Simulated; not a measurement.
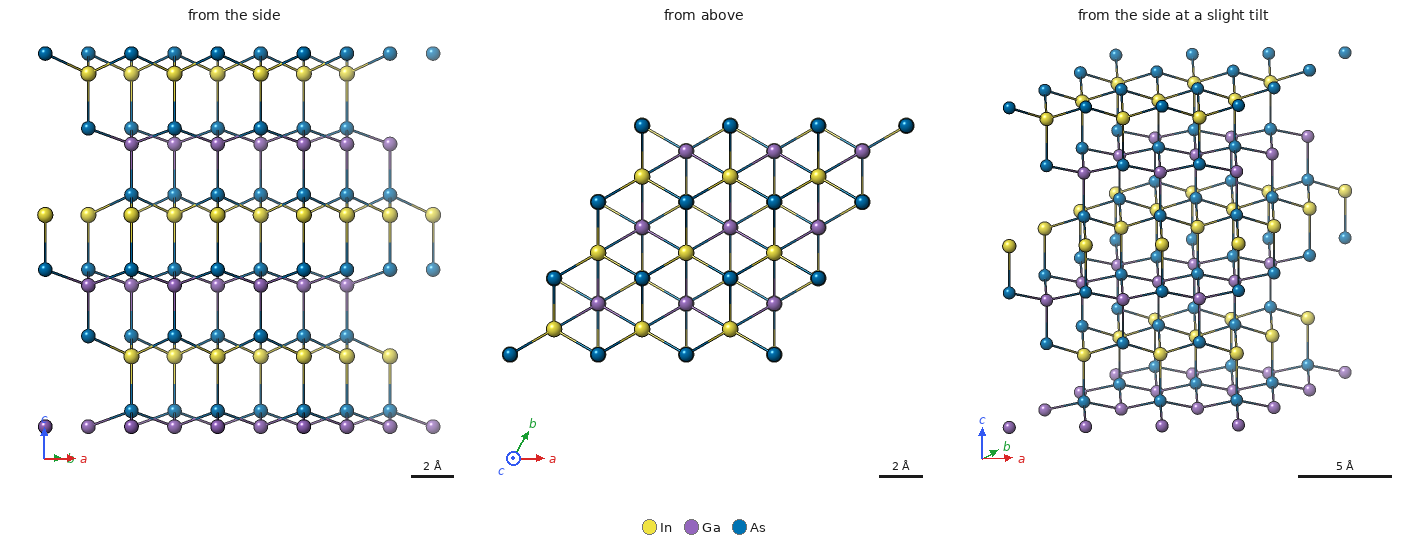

A ball-and-stick picture of a periodic slab, seen from the side, from above and from the side at a slight tilt. The surface normal points up in side views; the vacuum is left out. 3×3 cells are drawn in the plane, with atoms at the edges repeated.

The cell holds 3 In, 3 Ga, 6 As.

**What is exposed at the top and at the bottom?**

The top face ends in As, the bottom face in Ga. The faces differ, so the slab can carry a dipole.

**How thick is it?**

About 18 Å from the lowest to the highest atom.

**What is the stacking of atomic planes, top to bottom?**

Twelve planes: As / In / As / Ga / As / In / As / Ga / As / In / As / Ga.

The cell started as a structure listed in the Materials Project. The crystal was then opened or pressed together across a cut. A calculation with the program used it as input.

Cost: the PBEsol single point behind this (12 atoms in its input) took 67 s of wall time on 2 threads of AMD EPYC 9R45 (Zen 5), with a peak memory of 1.8 GiB. The host was shared, so the time is rough. The program was a development build.
